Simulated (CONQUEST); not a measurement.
## Run report: Lu, geometry relaxation (part 2 of 2)

Lu (P-1, 2 atoms in the cell); Kohn-Sham DFT of a periodic cell, PBEsol, PseudoDojo NC PBEsol, no spin polarisation (CONQUEST 1.3); 4×4×4 k-mesh, fermi-dirac of 0.05 eV. The structure derives from a Materials Project entry. It belongs to a series of runs on one base structure; here: atoms of the box moved at random by about 0.05 A.

Geometry of the input (Å; fractional positions):
```
3.9082  0.0000  0.0000
0.0000  3.9082  0.0000
0.0000  0.0000  3.9082
Lu -0.0186  0.0003  0.0073
Lu 0.5000  0.4967  0.4999
```

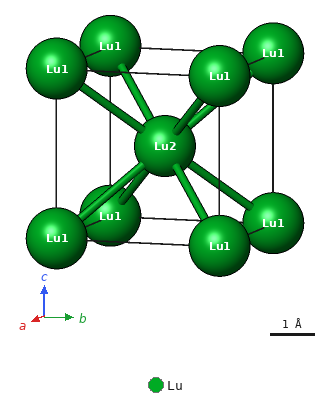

The geometry at step 5 of the log (ball-and-stick view of the cell of the calculation, seen slightly off an axis; atoms are numbered from 1 in the order of the input).

### Output, continued
```
      Atomic coordinates (a0)
         Atom         X         Y         Z  Species
            1    7.3228    7.3790    0.0257        1
            2    3.6393    3.6876    3.7111        1
    sqnm: search direction has magnitude          0.02617360

    GeomOpt - Iter:    5 MaxF:   0.00119665 Ha/a0 E:     -93.45145537 Ha dE:    -0.00007615 Ha

    Force Residual:              0.00112897 Ha/a0
    Maximum force:               0.00119665 Ha/a0
    Force tolerance:             0.00100000 Ha/a0
    Energy change:              -0.00007615 Ha
      single_step: initial energy is       -93.451455 Ha
      PulayMixSC: Starting Pulay mixing, A_up =  0.500 A_dn =  0.500
      PulayMixSC: Spin non-polarised calculation.
          Harris-Foulkes Energy            :       -93.451494621627319 Ha
          Free Energy (E-TS)               :       -93.452882776597306 Ha
      PulayMixSC: Pulay iteration     1 residual:              0.20767E-04
          Harris-Foulkes Energy            :       -93.451493807138732 Ha
          Free Energy (E-TS)               :       -93.452881988323412 Ha
      PulayMixSC: Pulay iteration     2 residual:              0.45740E-05
          Harris-Foulkes Energy            :       -93.451494098581463 Ha
          Free Energy (E-TS)               :       -93.452882277561059 Ha
      PulayMixSC: Pulay iteration     3 residual:              0.19720E-05
          Harris-Foulkes Energy            :       -93.451493439656673 Ha
          Free Energy (E-TS)               :       -93.452881621844668 Ha
      PulayMixSC: Pulay iteration     4 residual:              0.34727E-06
      PulayMixSC: Reached SCF tolerance of  0.34727E-06 after      4 iterations
      | Number of electrons      =        22.000089
      | GS Energy as E-(1/2)TS   =       -93.452187530750678 Ha
      | Free Energy as E-TS      =       -93.452881621844668 Ha
      |* Harris-Foulkes energy   =       -93.451493439656673 Ha
      |* DFT total energy        =       -93.451493439615035 Ha
      get_E_and_F: Change in energy during last step of electronic optimisation:  0.65892E-06

      force: Forces on atoms (Ha/a0)
      force:  Atom   X              Y              Z
      force:     1   0.0000168831  -0.0000102585  -0.0012233564
      force:     2   0.0014327086   0.0000526071   0.0004454494

      force: Maximum force :        0.00143271(Ha/a0) on atom         2 in x direction
      force: Force Residual:        0.00136946 Ha/a0
      force: Total stress:          3.23694751     0.00419756    -0.05451993 GPa
                             0.00419756     3.62968845     0.00031236
                            -0.05451993     0.00031236     3.53054871
      force: Average pressure:     -3.46572822 GPa

      Simulation cell dimensions:     7.3855 a0 x     7.3855 a0 x     7.3855 a0

      Atomic coordinates (a0)
         Atom         X         Y         Z  Species
            1    7.3559    7.3846    0.0249        1
            2    3.6517    3.6915    3.7026        1
    sqnm: search direction has magnitude          0.00961771

    GeomOpt - Iter:    6 MaxF:   0.00143271 Ha/a0 E:     -93.45149344 Ha dE:    -0.00003807 Ha

    Force Residual:              0.00136946 Ha/a0
    Maximum force:               0.00143271 Ha/a0
    Force tolerance:             0.00100000 Ha/a0
    Energy change:              -0.00003807 Ha
      single_step: initial energy is       -93.451493 Ha
      PulayMixSC: Starting Pulay mixing, A_up =  0.500 A_dn =  0.500
      PulayMixSC: Spin non-polarised calculation.
          Harris-Foulkes Energy            :       -93.451507054247969 Ha
          Free Energy (E-TS)               :       -93.452895252724829 Ha
      PulayMixSC: Pulay iteration     1 residual:              0.92782E-05
          Harris-Foulkes Energy            :       -93.451506987656401 Ha
          Free Energy (E-TS)               :       -93.452895199635662 Ha
      PulayMixSC: Pulay iteration     2 residual:              0.20455E-05
          Harris-Foulkes Energy            :       -93.451507370103627 Ha
          Free Energy (E-TS)               :       -93.452895586091259 Ha
      PulayMixSC: Pulay iteration     3 residual:              0.88334E-06
      PulayMixSC: Reached SCF tolerance of  0.88334E-06 after      3 iterations
      | Number of electrons      =        22.000068
      | GS Energy as E-(1/2)TS   =       -93.452201478097436 Ha
      | Free Energy as E-TS      =       -93.452895586091259 Ha
      |* Harris-Foulkes energy   =       -93.451507370103627 Ha
      |* DFT total energy        =       -93.451507369435177 Ha
      get_E_and_F: Change in energy during last step of electronic optimisation: -0.38245E-06

      force: Forces on atoms (Ha/a0)
      force:  Atom   X              Y              Z
      force:     1   0.0004453151  -0.0001930572  -0.0012518453
      force:     2   0.0007520844   0.0002001127   0.0005699408

      force: Maximum force :        0.00125185(Ha/a0) on atom         1 in z direction
      force: Force Residual:        0.00116902 Ha/a0
      force: Total stress:          3.38379904     0.00465095    -0.05370518 GPa
                             0.00465095     3.59476259     0.00020854
                            -0.05370518     0.00020854     3.52030938
      force: Average pressure:     -3.49962367 GPa

      Simulation cell dimensions:     7.3855 a0 x     7.3855 a0 x     7.3855 a0

      Atomic coordinates (a0)
         Atom         X         Y         Z  Species
            1    7.3592    0.0017    0.0233        1
            2    3.6641    3.6906    3.6994        1
    sqnm: search direction has magnitude          0.05917258

    GeomOpt - Iter:    7 MaxF:   0.00125185 Ha/a0 E:     -93.45150737 Ha dE:    -0.00001393 Ha

    Force Residual:              0.00116902 Ha/a0
    Maximum force:               0.00125185 Ha/a0
    Force tolerance:             0.00100000 Ha/a0
    Energy change:              -0.00001393 Ha
      single_step: initial energy is       -93.451507 Ha
      PulayMixSC: Starting Pulay mixing, A_up =  0.500 A_dn =  0.500
      PulayMixSC: Spin non-polarised calculation.
          Harris-Foulkes Energy            :       -93.451511380002700 Ha
          Free Energy (E-TS)               :       -93.452899568368835 Ha
      PulayMixSC: Pulay iteration     1 residual:              0.26685E-04
          Harris-Foulkes Energy            :       -93.451510475827817 Ha
          Free Energy (E-TS)               :       -93.452898689205995 Ha
      PulayMixSC: Pulay iteration     2 residual:              0.58641E-05
          Harris-Foulkes Energy            :       -93.451510476147234 Ha
          Free Energy (E-TS)               :       -93.452898685455352 Ha
      PulayMixSC: Pulay iteration     3 residual:              0.25259E-05
          Harris-Foulkes Energy            :       -93.451510469850163 Ha
          Free Energy (E-TS)               :       -93.452898680818208 Ha
      PulayMixSC: Pulay iteration     4 residual:              0.44452E-06
      PulayMixSC: Reached SCF tolerance of  0.44452E-06 after      4 iterations
      | Number of electrons      =        22.000090
      | GS Energy as E-(1/2)TS   =       -93.452204575334193 Ha
      | Free Energy as E-TS      =       -93.452898680818208 Ha
      |* Harris-Foulkes energy   =       -93.451510469850163 Ha
      |* DFT total energy        =       -93.451510469782676 Ha
      get_E_and_F: Change in energy during last step of electronic optimisation:  0.62971E-08

      force: Forces on atoms (Ha/a0)
      force:  Atom   X              Y              Z
      force:     1  -0.0014608201  -0.0006770280   0.0006080555
      force:     2   0.0003508485   0.0003433145  -0.0004554048

      force: Maximum force :        0.00146082(Ha/a0) on atom         1 in x direction
      force: Force Residual:        0.00130584 Ha/a0
      force: Total stress:          3.34646166     0.02728840    -0.01200443 GPa
                             0.02728840     3.55599741     0.00109093
                            -0.01200443     0.00109093     3.56862108
      force: Average pressure:     -3.49036005 GPa

      Simulation cell dimensions:     7.3855 a0 x     7.3855 a0 x     7.3855 a0

      Atomic coordinates (a0)
         Atom         X         Y         Z  Species
            1    0.0344    0.0118    7.3781        1
            2    3.7111    3.6961    3.6933        1
    sqnm: search direction has magnitude          0.04279564

    GeomOpt - Iter:    8 MaxF:   0.00146082 Ha/a0 E:     -93.45151047 Ha dE:    -0.00000310 Ha

    Force Residual:              0.00130584 Ha/a0
    Maximum force:               0.00146082 Ha/a0
    Force tolerance:             0.00100000 Ha/a0
    Energy change:              -0.00000310 Ha
      single_step: initial energy is       -93.451510 Ha
      PulayMixSC: Starting Pulay mixing, A_up =  0.500 A_dn =  0.500
      PulayMixSC: Spin non-polarised calculation.
          Harris-Foulkes Energy            :       -93.451529511568552 Ha
          Free Energy (E-TS)               :       -93.452917758323807 Ha
      PulayMixSC: Pulay iteration     1 residual:              0.28246E-04
          Harris-Foulkes Energy            :       -93.451528065973520 Ha
          Free Energy (E-TS)               :       -93.452916329798214 Ha
      PulayMixSC: Pulay iteration     2 residual:              0.62190E-05
          Harris-Foulkes Energy            :       -93.451528293110940 Ha
          Free Energy (E-TS)               :       -93.452916552711258 Ha
      PulayMixSC: Pulay iteration     3 residual:              0.26839E-05
          Harris-Foulkes Energy            :       -93.451528035538715 Ha
          Free Energy (E-TS)               :       -93.452916296704117 Ha
      PulayMixSC: Pulay iteration     4 residual:              0.47224E-06
      PulayMixSC: Reached SCF tolerance of  0.47224E-06 after      4 iterations
      | Number of electrons      =        22.000091
      | GS Energy as E-(1/2)TS   =       -93.452222166121416 Ha
      | Free Energy as E-TS      =       -93.452916296704117 Ha
      |* Harris-Foulkes energy   =       -93.451528035538715 Ha
      |* DFT total energy        =       -93.451528035461877 Ha
      get_E_and_F: Change in energy during last step of electronic optimisation:  0.25757E-06

      force: Forces on atoms (Ha/a0)
      force:  Atom   X              Y              Z
      force:     1   0.0011368556  -0.0002172720   0.0000164113
      force:     2  -0.0005937516   0.0002103620  -0.0003476144

      force: Maximum force :        0.00113686(Ha/a0) on atom         1 in x direction
      force: Force Residual:        0.00096373 Ha/a0
      force: Total stress:          3.49254642    -0.00247016     0.00687472 GPa
                            -0.00247016     3.54228347     0.00579203
                             0.00687472     0.00579203     3.53340106
      force: Average pressure:     -3.52274365 GPa

      Simulation cell dimensions:     7.3855 a0 x     7.3855 a0 x     7.3855 a0

      Atomic coordinates (a0)
         Atom         X         Y         Z  Species
            1    7.3670    0.0027    0.0053        1
            2    3.6879    3.6911    3.7010        1
    sqnm: search direction has magnitude          0.00589312

    GeomOpt - Iter:    9 MaxF:   0.00113686 Ha/a0 E:     -93.45152804 Ha dE:    -0.00001757 Ha

    Force Residual:              0.00096373 Ha/a0
    Maximum force:               0.00113686 Ha/a0
    Force tolerance:             0.00100000 Ha/a0
    Energy change:              -0.00001757 Ha
      single_step: initial energy is       -93.451528 Ha
      PulayMixSC: Starting Pulay mixing, A_up =  0.500 A_dn =  0.500
      PulayMixSC: Spin non-polarised calculation.
          Harris-Foulkes Energy            :       -93.451532302487394 Ha
          Free Energy (E-TS)               :       -93.452920577089344 Ha
      PulayMixSC: Pulay iteration     1 residual:              0.10473E-04
          Harris-Foulkes Energy            :       -93.451532594859330 Ha
          Free Energy (E-TS)               :       -93.452920878292957 Ha
      PulayMixSC: Pulay iteration     2 residual:              0.23082E-05
          Harris-Foulkes Energy            :       -93.451532159321943 Ha
          Free Energy (E-TS)               :       -93.452920448776567 Ha
      PulayMixSC: Pulay iteration     3 residual:              0.99643E-06
      PulayMixSC: Reached SCF tolerance of  0.99643E-06 after      3 iterations
      | Number of electrons      =        22.000072
      | GS Energy as E-(1/2)TS   =       -93.452226304049248 Ha
      | Free Energy as E-TS      =       -93.452920448776567 Ha
      |* Harris-Foulkes energy   =       -93.451532159321943 Ha
      |* DFT total energy        =       -93.451532158470172 Ha
      get_E_and_F: Change in energy during last step of electronic optimisation:  0.43554E-06

      force: Forces on atoms (Ha/a0)
      force:  Atom   X              Y              Z
      force:     1   0.0005207688  -0.0000633187  -0.0001890987
      force:     2   0.0000655145   0.0000490761  -0.0001062890

      force: Maximum force :        0.00052077(Ha/a0) on atom         1 in x direction
      force: Force Residual:        0.00040556 Ha/a0
      force: Total stress:          3.48297627     0.00043021     0.01104089 GPa
                             0.00043021     3.54008808     0.00154469
                             0.01104089     0.00154469     3.53263811
      force: Average pressure:     -3.51856749 GPa

      Simulation cell dimensions:     7.3855 a0 x     7.3855 a0 x     7.3855 a0

      Atomic coordinates (a0)
         Atom         X         Y         Z  Species
            1    7.3703    0.0010    0.0082        1
            2    3.6814    3.6929    3.6997        1
    sqnm: search direction has magnitude          0.00719416

    GeomOpt - Iter:   10 MaxF:   0.00052077 Ha/a0 E:     -93.45153216 Ha dE:    -0.00000412 Ha

    Force Residual:              0.00040556 Ha/a0
    Maximum force:               0.00052077 Ha/a0
    Force tolerance:             0.00100000 Ha/a0
    Energy change:              -0.00000412 Ha

    GeomOpt converged in   10 iterations
    sqnm: maximum force below threshold:      0.00052 Ha/a0

    BIBLIOGRAPHY: Please consider citing the following references in the conquest.bib file

    CONQUEST:         Bowler2002pt, Miyazaki2004, Nakata2020
    Basis:            Bowler2019
    DM:               Bowler:2006xr
    Pseudopotentials: Hamann2013, Bowler2019
    XC references from LibXC:
```

### File coords.dat
```
    7.3854545084     0.0000000000     0.0000000000
    0.0000000000     7.3854545084     0.0000000000
    0.0000000000     0.0000000000     7.3854545084
2
 -0.1376722575   0.0021491673   0.0539729015 1 T T T
  3.6926164724   3.6684586507   3.6923062833 1 T T T
```

### File coord_next.dat
```
      7.38545450839999962      0.00000000000000000      0.00000000000000000
      0.00000000000000000      7.38545450839999962      0.00000000000000000
      0.00000000000000000      0.00000000000000000      7.38545450839999962
       2
      7.37033523675887547      0.00102460820317984      0.00820291680257713     1  T  T  T
      3.68136867746894891      3.69288321692887145      3.69971936366362231     1  T  T  T
```

### Trajectory as extended XYZ (Å, eV, eV/Å), 11 frames, from step=0 to step=10
```
2
Lattice="3.9082 0.0000 0.0000 0.0000 3.9082 0.0000 0.0000 0.0000 3.9082" Properties=species:S:1:pos:R:3:forces:R:3 step=0 energy=-2542.92995
Lu   -0.0729    0.0011    0.0286    0.2865  -0.0612  -0.1463
Lu    1.9540    1.9413    1.9539   -0.3102   0.0869   0.1238
2
Lattice="3.9082 0.0000 0.0000 0.0000 3.9082 0.0000 0.0000 0.0000 3.9082" Properties=species:S:1:pos:R:3:forces:R:3 step=1 energy=-2542.93218
Lu    3.8383    0.0005    0.0271    0.2661  -0.0534  -0.1313
Lu    1.9509    1.9422    1.9552   -0.2756   0.0793   0.1088
2
Lattice="3.9082 0.0000 0.0000 0.0000 3.9082 0.0000 0.0000 0.0000 3.9082" Properties=species:S:1:pos:R:3:forces:R:3 step=2 energy=-2542.93356
Lu    3.8404    0.0001    0.0261    0.2573  -0.0496  -0.1236
Lu    1.9488    1.9428    1.9560   -0.2561   0.0753   0.1011
2
Lattice="3.9082 0.0000 0.0000 0.0000 3.9082 0.0000 0.0000 0.0000 3.9082" Properties=species:S:1:pos:R:3:forces:R:3 step=3 energy=-2542.93640
Lu    3.8454    3.9074    0.0237    0.2195  -0.0368  -0.0997
Lu    1.9440    1.9442    1.9578   -0.1963   0.0619   0.0764
2
Lattice="3.9082 0.0000 0.0000 0.0000 3.9082 0.0000 0.0000 0.0000 3.9082" Properties=species:S:1:pos:R:3:forces:R:3 step=4 energy=-2542.94157
Lu    3.8570    3.9039    0.0163    0.1194   0.0013  -0.0325
Lu    1.9273    1.9482    1.9648   -0.0446   0.0151  -0.0028
2
Lattice="3.9082 0.0000 0.0000 0.0000 3.9082 0.0000 0.0000 0.0000 3.9082" Properties=species:S:1:pos:R:3:forces:R:3 step=5 energy=-2542.94365
Lu    3.8751    3.9048    0.0136    0.0615   0.0098  -0.0383
Lu    1.9258    1.9514    1.9639    0.0370   0.0020  -0.0044
2
Lattice="3.9082 0.0000 0.0000 0.0000 3.9082 0.0000 0.0000 0.0000 3.9082" Properties=species:S:1:pos:R:3:forces:R:3 step=6 energy=-2542.94468
Lu    3.8926    3.9078    0.0132    0.0009  -0.0005  -0.0629
Lu    1.9324    1.9534    1.9594    0.0737   0.0027   0.0229
2
Lattice="3.9082 0.0000 0.0000 0.0000 3.9082 0.0000 0.0000 0.0000 3.9082" Properties=species:S:1:pos:R:3:forces:R:3 step=7 energy=-2542.94506
Lu    3.8943    0.0009    0.0123    0.0229  -0.0099  -0.0644
Lu    1.9389    1.9530    1.9576    0.0387   0.0103   0.0293
2
Lattice="3.9082 0.0000 0.0000 0.0000 3.9082 0.0000 0.0000 0.0000 3.9082" Properties=species:S:1:pos:R:3:forces:R:3 step=8 energy=-2542.94515
Lu    0.0182    0.0062    3.9043   -0.0751  -0.0348   0.0313
Lu    1.9639    1.9559    1.9544    0.0180   0.0177  -0.0234
2
Lattice="3.9082 0.0000 0.0000 0.0000 3.9082 0.0000 0.0000 0.0000 3.9082" Properties=species:S:1:pos:R:3:forces:R:3 step=9 energy=-2542.94562
Lu    3.8984    0.0014    0.0028    0.0585  -0.0112   0.0008
Lu    1.9515    1.9532    1.9585   -0.0305   0.0108  -0.0179
2
Lattice="3.9082 0.0000 0.0000 0.0000 3.9082 0.0000 0.0000 0.0000 3.9082" Properties=species:S:1:pos:R:3:forces:R:3 step=10 energy=-2542.94574
Lu    3.9002    0.0005    0.0043    0.0268  -0.0033  -0.0097
Lu    1.9481    1.9542    1.9578    0.0034   0.0025  -0.0055
```

### Summary

| quantity | value |
| --- | --- |
| outcome | converged |
| space group (tolerance 0.01 Å) | P-1 (2) → Im-3m (229) |
| electrons treated | 22 |
| free energy | −2542.9835 eV |
| Fermi energy | −5.314 eV |
| gap on the k-point mesh | none (metallic) |
| pressure | −3.52 GPa |
| final volume | 59.69 Å³ |
| largest force (length of the vector) at the end | 0.029 eV/Å |
| final cell | a = 3.908 Å, b = 3.908 Å, c = 3.908 Å, α = 90.00°, β = 90.00°, γ = 90.00° |
| hardware | 1 thread of Intel Xeon (Sapphire Rapids), 64 GiB of memory available, shared host |
| wall time | 2.3 min |
| peak memory | 0.3 GiB |

### Remarks

Points of doubt noted for this run: small atomic basis.
